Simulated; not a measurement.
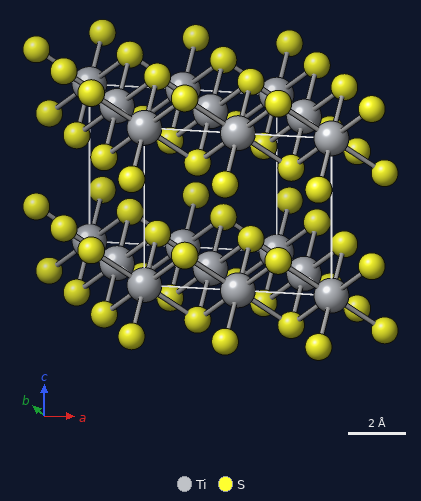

Starting frame of a dynamics run of a 12-atom cell of TiS2 (built on the measured structure type). Style: ball-and-stick. Shown: the simulation cell, slightly off an axis. Bonds to atoms that aren't drawn are left out.

Level of theory: DFT, PBE, plane waves, PAW.

Input
```yaml
crystal:
  lattice:
    - [6.8218237439, -1.0e-10, 0.0]
    - [-3.4109118719, 5.9078726624, 0.0]
    - [0.0, 0.0, 5.7407101477]
  atoms:
    - { symbol: Ti, position: [0.0, 0.0, 0.0] }
    - { symbol: S, position: [0.1666666667, 0.3333333333, 0.2448339576] }
    - { symbol: S, position: [0.3333333333, 0.1666666667, 0.7551660424] }
    - { symbol: Ti, position: [0.0, 0.5, 0.0] }
    - { symbol: S, position: [0.1666666667, 0.8333333333, 0.2448339576] }
    - { symbol: S, position: [0.3333333333, 0.6666666667, 0.7551660424] }
    - { symbol: Ti, position: [0.5, 0.0, 0.0] }
    - { symbol: S, position: [0.6666666667, 0.3333333333, 0.2448339576] }
    - { symbol: S, position: [0.8333333333, 0.1666666667, 0.7551660424] }
    - { symbol: Ti, position: [0.5, 0.5, 0.0] }
    - { symbol: S, position: [0.6666666667, 0.8333333333, 0.2448339576] }
    - { symbol: S, position: [0.8333333333, 0.6666666667, 0.7551660424] }
kpoints:
  mp_grid: { grid: [3, 3, 3] }
hamiltonian:
  xc: pbe
scf:
  occupations: { method: fermi_dirac, width: 0.146 }
md:
  ensemble: nvt_langevin
  temperature: 1700
  timestep: 1.5
  n_steps: 30
  initial_velocities: maxwell_boltzmann
  seed: 7408
```

Run as
```bash
dft run input.yaml --threads 4 --pin off --max-ram 3686MiB --backend cpu --events-out ev --progress --plain --runs-dir out
```

> Predict how the run goes.

Over the second half the temperature averages 1031 K (spread ±120 K). That is still far from the set 1700 K: the thermostat hasn't settled it within this run. The potential energy still changes at the end, so equilibrium isn't shown. The potential energy in the second half lies on average 156 meV per atom above the first frame. In the second half of the run the atoms are, in the root-mean-square, this far from where they began (common drift taken out): S 0.25 Å, Ti 0.22 Å. The run lasts only 45 fs, too short to tell vibration from diffusion.

Along the run (each row but the first and the last is the mean over the interval that it begins):

```tsv
time (fs)	potential energy (meV/atom)	T (K)
0.0	0.0	1558
7.5	42.5	1294
15.0	92.9	988
22.5	136.8	1055
30.0	163.1	880
37.5	165.8	1118
45.0	161.1	1231
```

The paths of the atoms, magnified 2 times:

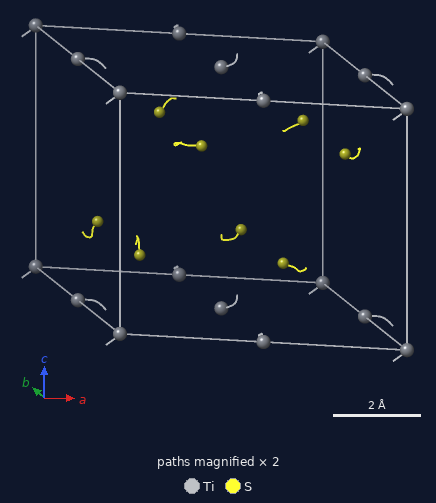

Limits of the set-up: without a dispersion correction the spacing of layers or molecules that only dispersion holds together is unreliable.

The run took 3.8 min on 4 threads of Arm Neoverse N1, with other jobs on the host, peak memory 0.79 GiB.
